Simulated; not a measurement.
# Bi$_{2}$S$_{3}$: what the fields show

```xyz
20
Lattice="11.8410 0.0000 0.0000 0.0000 4.0191 0.0000 0.0000 0.0000 11.1907" Properties=species:S:1:pos:R:3 pbc="T T T"
Bi    5.6712    1.0048    3.6585
Bi    0.2493    3.0143    9.2538
Bi   11.5918    1.0048    1.9369
Bi    6.1698    3.0143    7.5323
Bi    4.0938    3.0143    0.3616
Bi    1.8267    1.0048    5.9569
Bi   10.0143    3.0143    5.2338
Bi    7.7472    1.0048   10.8292
S     3.4342    1.0048    2.1288
S     2.4863    3.0143    7.7242
S     9.3547    1.0048    3.4666
S     8.4068    3.0143    9.0619
S     6.4748    3.0143    1.4533
S    11.2867    1.0048    7.0487
S     0.5543    3.0143    4.1420
S     5.3662    1.0048    9.7374
S     4.4715    3.0143    4.9919
S     1.4490    1.0048   10.5872
S    10.3920    3.0143    0.6035
S     7.3695    1.0048    6.1989
```

Space group Pnma.

These are results of an electronic-structure code, DFT PBE, scalar-relativistic, plane waves, PAW, not measurements.

The density is the valence pseudo-density of a PAW calculation; it isn't the true density close to the nuclei.

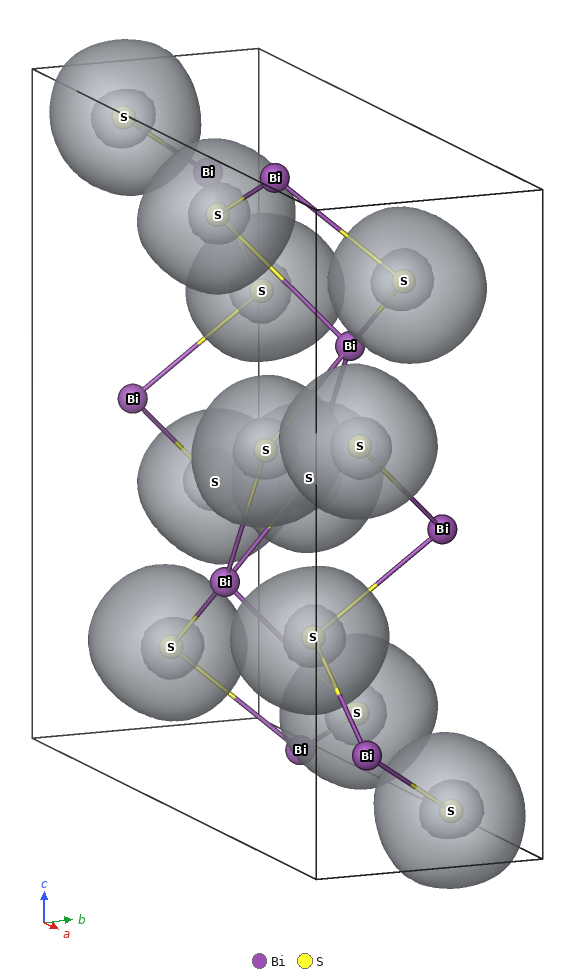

Figure 1. Isosurface of the electron localisation function at 0.65 (grey), seen slightly off an axis. Core shells and regions of very low density are left out. Sticks mark near contacts.

Q: Where are the electrons localised?

A: The ELF exceeds this value in twelve regions wrapped around S (the valence shell of each), counted in one cell of 20 atoms. Regions shared between cells count once. Along the contacts the grid gives the following. Bi–S (2.62 Å): the ELF peaks at about 0.85 in the valence shell of S, 0.9 Å from its nucleus, and is about 0.50 at the midpoint. Bi–S (2.69 Å): the ELF peaks at about 0.85 in the valence shell of S, 0.8 Å from its nucleus, and drops to about 0.30 between the two atoms.

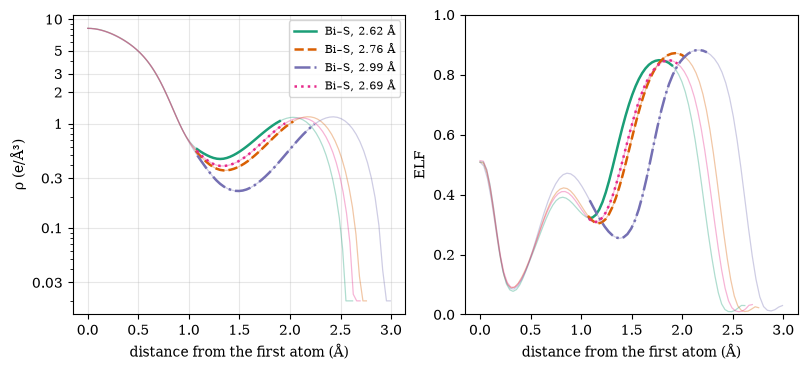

Figure 2. Valence pseudo-density and electron localisation function along straight lines between neighbouring atoms. Thin, pale parts lie inside the atomic spheres.

Q: What can be read from the curves?

A: Bi–S (2.62 Å): ρ at the midpoint is about 0.46 e/Å³; the ELF peaks at about 0.85 in the valence shell of S, 0.9 Å from its nucleus, and is about 0.50 at the midpoint.
Bi–S (2.76 Å): ρ at the midpoint is about 0.36 e/Å³; the ELF peaks at about 0.85 in the valence shell of S, 0.8 Å from its nucleus, and drops to about 0.30 between the two atoms.
Bi–S (2.99 Å): ρ is about 0.23 e/Å³ halfway; the ELF peaks at about 0.90 in the valence shell of S, 0.8 Å from its nucleus, and drops to about 0.25 between the two atoms.
Bi–S (2.69 Å): ρ at the midpoint is about 0.39 e/Å³; the ELF peaks at about 0.85 in the valence shell of S, 0.8 Å from its nucleus, and drops to about 0.30 between the two atoms.

Q: Does the calculation give a band gap?

A: It is gapped, with a Kohn–Sham gap of 1.4 eV at the computed k-points (the band edges may lie off the mesh, which would make the gap smaller).

Timing: the PBE cell relaxation behind this (20 atoms in its input) took 85 s on 8 threads of Arm Neoverse V2, with a peak memory of 2.9 GiB. The command was `dft run input.yaml --threads 8 --pin off --max-ram 32768MiB --backend cpu --events-out ev --progress --plain --runs-dir out`. The host was shared, and the program was a development build.
